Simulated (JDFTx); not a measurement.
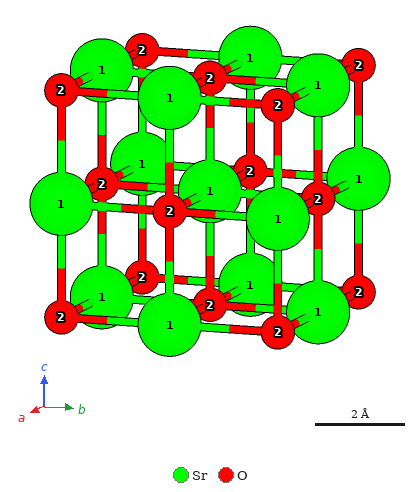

The input geometry (ball-and-stick view of the cell 4 times as large as that of the calculation, set on its symmetry axes, seen slightly off an axis; atoms are numbered from 1 in the order of the input). An atom can appear more than once, as a periodic image.

Single-point calculation at one volume of an equation of state of SrO

System: SrO (Fm-3m, 2 atoms in the cell).
Method: Kohn-Sham DFT of a periodic cell, PBEsol, PseudoDojo-SR-PBEsol-0.4.1-standard, no spin polarisation (JDFTx 1.7.0 (patched build)).

The structure derives from an entry of the Crystallography Open Database. It belongs to a series of runs on one base structure; here: volume scaled by 1.06.

Output:
```
*************** JDFTx 1.7.0 (patched build) ***************

Input parsed successfully to the following command list (including defaults):
[... the input with its defaults ...]

---------- Setting up symmetries ----------

Found 48 point-group symmetries of the bravais lattice
Found 48 space-group symmetries with basis
Applied RMS atom displacement 0 bohrs to make symmetries exact.

---------- Initializing the Grid ----------
R =
[            0      4.94472      4.94472  ]
[      4.94472            0      4.94472  ]
[      4.94472      4.94472            0  ]
unit cell volume = 241.799
G =
[  -0.635343   0.635343   0.635343  ]
[   0.635343  -0.635343   0.635343  ]
[   0.635343   0.635343  -0.635343  ]
Minimum fftbox size, Smin = [  60  60  60  ]
Chosen fftbox size, S = [  60  60  60  ]

---------- Initializing tighter grid for wavefunction operations ----------
R =
[            0      4.94472      4.94472  ]
[      4.94472            0      4.94472  ]
[      4.94472      4.94472            0  ]
unit cell volume = 241.799
G =
[  -0.635343   0.635343   0.635343  ]
[   0.635343  -0.635343   0.635343  ]
[   0.635343   0.635343  -0.635343  ]
Minimum fftbox size, Smin = [  44  44  44  ]
Chosen fftbox size, S = [  48  48  48  ]

---------- Exchange Correlation functional ----------
Initalized PBEsol GGA exchange.
Initalized PBEsol GGA correlation.

---------- Setting up pseudopotentials ----------
Width of ionic core gaussian charges (only for fluid interactions / plotting) set to 0

Reading pseudopotential file 'pseudo/Sr.upf':
  'Sr' pseudopotential, 'PBESOL' functional
  Generated using ONCVPSP code by D. R. Hamann
  10 valence electrons, 3 orbitals, 6 projectors, 1001 radial grid points, with lMax = 2
    4S    l: 0   occupation:  2.0   eigenvalue: -1.502109
    4P    l: 1   occupation:  6.0   eigenvalue: -0.838136
    5S    l: 0   occupation:  2.0   eigenvalue: -0.129954
  Core radius for overlap checks: 1.50 bohrs.

Reading pseudopotential file 'pseudo/O.upf':
  'O' pseudopotential, 'PBESOL' functional
  Generated using ONCVPSP code by D. R. Hamann
  6 valence electrons, 2 orbitals, 5 projectors, 936 radial grid points, with lMax = 2
    2S    l: 0   occupation:  2.0   eigenvalue: -0.874950
    2P    l: 1   occupation:  4.0   eigenvalue: -0.329796
  Core radius for overlap checks: 1.39 bohrs.

Initialized 2 species with 2 total atoms.

Folded 1 k-points by 9x9x9 to 729 k-points.

---------- Setting up k-points, bands, fillings ----------
Reduced to 35 k-points under symmetry.
Computing the number of bands and number of electrons
Calculating initial fillings.
nElectrons:  16.000000   nBands: 14   nStates: 35

----- Setting up reduced wavefunction bases (one per k-point) -----
average nbasis = 3142.295 , ideal nbasis = 3143.567

---------- Setting up ewald sum ----------
Optimum gaussian width for ewald sums = 2.245806 bohr.
Real space sum over 1331 unit cells with max indices [  5  5  5  ]
Reciprocal space sum over 2197 terms with max indices [  6  6  6  ]

---------- Allocating electronic variables ----------
Initializing wave functions:  linear combination of atomic orbitals
Note: number of bands (14) exceeds available atomic orbitals (9)
Sr pseudo-atom occupations:   s ( 2 2 )  p ( 6 )
O pseudo-atom occupations:   s ( 2 )  p ( 4 )
	FillingsUpdate:  mu: +0.600685338  nElectrons: 16.000000
LCAOMinimize: Iter:   0  F: -46.7583951409472576  |grad|_K:  1.133e-02  alpha:  1.000e+00
	FillingsUpdate:  mu: +0.480215665  nElectrons: 16.000000
LCAOMinimize: Iter:   1  F: -46.9279982773429367  |grad|_K:  6.043e-03  alpha:  2.237e-01  linmin: -4.503e-01  cgtest:  8.378e-01
LCAOMinimize: Encountered beta<0, resetting CG.
[... 14 lines of inner loops ...]
LCAOMinimize: Iter:   6  F: -46.9750999787727750  |grad|_K:  2.767e-06  alpha:  3.812e-01  linmin: -1.017e-03  cgtest:  1.458e-02
	FillingsUpdate:  mu: +0.382428163  nElectrons: 16.000000
LCAOMinimize: Iter:   7  F: -46.9750999979509629  |grad|_K:  7.223e-08  alpha:  7.303e-01  linmin:  2.761e-03  cgtest: -5.612e-02
LCAOMinimize: Converged (|Delta F|<1.000000e-06 for 2 iters).

-------- Electronic minimization -----------
Will mix electronic density at each iteration.
	FillingsUpdate:  mu: +0.382428163  nElectrons: 16.000000
	FillingsUpdate:  mu: +0.354833869  nElectrons: 16.000000
SCF: Cycle:  0   F: -46.983296673731715   dF: -8.197e-03   |Residual|: 2.518e-01   |deigs|: 2.046e-01
	FillingsUpdate:  mu: +0.300000000  nElectrons: 16.000000
SCF: Cycle:  1   F: -47.061666204457403   dF: -7.837e-02   |Residual|: 1.284e-01   |deigs|: 4.493e-02
	FillingsUpdate:  mu: +0.336980162  nElectrons: 16.000000
SCF: Cycle:  2   F: -47.081479931627896   dF: -1.981e-02   |Residual|: 1.770e-02   |deigs|: 1.439e-02
	FillingsUpdate:  mu: +0.338999887  nElectrons: 16.000000
SCF: Cycle:  3   F: -47.081441512737214   dF: +3.842e-05   |Residual|: 1.491e-02   |deigs|: 5.398e-03
	FillingsUpdate:  mu: +0.339429141  nElectrons: 16.000000
SCF: Cycle:  4   F: -47.081693281791757   dF: -2.518e-04   |Residual|: 1.708e-03   |deigs|: 2.520e-03
	FillingsUpdate:  mu: +0.339638156  nElectrons: 16.000000
SCF: Cycle:  5   F: -47.081693922468745   dF: -6.407e-07   |Residual|: 8.625e-04   |deigs|: 1.453e-03
	FillingsUpdate:  mu: +0.339677651  nElectrons: 16.000000
SCF: Cycle:  6   F: -47.081693954455886   dF: -3.199e-08   |Residual|: 6.030e-04   |deigs|: 6.421e-04
	FillingsUpdate:  mu: +0.339710865  nElectrons: 16.000000
SCF: Cycle:  7   F: -47.081694325591286   dF: -3.711e-07   |Residual|: 2.396e-04   |deigs|: 6.864e-04
	FillingsUpdate:  mu: +0.339719075  nElectrons: 16.000000
SCF: Cycle:  8   F: -47.081694340114595   dF: -1.452e-08   |Residual|: 7.324e-05   |deigs|: 3.531e-04
	FillingsUpdate:  mu: +0.339716297  nElectrons: 16.000000
SCF: Cycle:  9   F: -47.081694345542360   dF: -5.428e-09   |Residual|: 7.845e-06   |deigs|: 1.528e-04
	FillingsUpdate:  mu: +0.339716267  nElectrons: 16.000000
SCF: Cycle: 10   F: -47.081694345824957   dF: -2.826e-10   |Residual|: 2.655e-06   |deigs|: 1.132e-04
	FillingsUpdate:  mu: +0.339716921  nElectrons: 16.000000
SCF: Cycle: 11   F: -47.081694345867263   dF: -4.231e-11   |Residual|: 2.792e-06   |deigs|: 1.151e-04
SCF: Converged (|Delta E|<1.000000e-09 for 2 iters).

Setting wave functions to eigenvectors of Hamiltonian

# Stress tensor in Cartesian coordinates [Eh/a0^3]:
[  0.000182885            0            0  ]
[            0  0.000182885            0  ]
[            0            0  0.000182885  ]

# Ionic positions in lattice coordinates:
ion Sr   0.500000000000000   0.500000000000000   0.500000000000000 1
ion O   0.000000000000000   0.000000000000000   0.000000000000000 1

# Forces in Cartesian coordinates:
force Sr  -0.000000000000000   0.000000000000000  -0.000000000000000 1
force O  -0.000000000000000  -0.000000000000000   0.000000000000000 1

# Energy components:
   Eewald =      -38.1371141879960476
       EH =        8.5473480150932648
     Eloc =      -31.4850595219347049
      Enl =        2.6057591441096757
      Exc =      -12.4818523514110566
 Exc_core =        3.7266317891916914
       KE =       20.1425927670799219
-------------------------------------
     Etot =      -47.0816943458672625
       TS =        0.0000000000000019
-------------------------------------
        F =      -47.0816943458672625

IonicMinimize: Iter:   0  F: -47.081694345867263  |grad|_K:  2.554e-42
IonicMinimize: Converged (|grad|_K<1.000000e-04).

#--- Lowdin population analysis ---
# oxidation-state Sr +1.629
# oxidation-state O -1.319

Dumping 'run.eigStats' ...
	eMin: -0.921602 at state 0 ( [ +0.000000 +0.000000 +0.000000 ] spin 0 )
	HOMO: +0.268029 at state 0 ( [ +0.000000 +0.000000 +0.000000 ] spin 0 )
	mu  : +0.339717
	LUMO: +0.389029 at state 23 ( [ +0.000000 +0.444444 +0.444444 ] spin 0 )
	eMax: +0.731099 at state 27 ( [ +0.111111 +0.222222 -0.444444 ] spin 0 )
	HOMO-LUMO gap: +0.121000
	Optical gap  : +0.125339 at state 23 ( [ +0.000000 +0.444444 +0.444444 ] spin 0 )
Done!
```

This output came from the following input.

Input file:
```
lattice Face-Centered Cubic 9.8894371575
coords-type Lattice
ion Sr     0.5000000000     0.5000000000     0.5000000000 1
ion O      0.0000000000     0.0000000000     0.0000000000 1

ion-species pseudo/Sr.upf
ion-species pseudo/O.upf
elec-cutoff 42 336
elec-ex-corr gga-PBEsol
kpoint-folding 9 9 9
elec-smearing Fermi 0.0018374661
elec-n-bands 14
electronic-SCF nIterations 100 energyDiffThreshold 1e-09
electronic-minimize nIterations 30 energyDiffThreshold 1e-7
forces-output-coords Cartesian

dump-name run.$VAR
dump End Ecomponents EigStats BandEigs Kpoints Forces Stress ElecDensity Dtot KEdensity
```

Run as:
```bash
jdftx -c 1 -i SrO.in -o SrO.out
```

Summary:

| quantity | value |
| --- | --- |
| outcome | converged |
| space group (tolerance 0.01 Å) | Fm-3m (225) |
| electrons treated | 16 |
| free energy | −1281.1582 eV |
| gap on the k-point mesh | 3.29 eV |
| pressure | −5.38 GPa |
| largest force (length of the vector) | under 0.001 eV/Å |
| hardware | 1 thread of Arm Neoverse V1, 24 GiB of memory available, shared host |
| wall time | 2.2 min |
| peak memory | 0.13 GiB |

The cell is under a tension of 5.4 GPa at this level, so it is not at its volume of zero pressure.
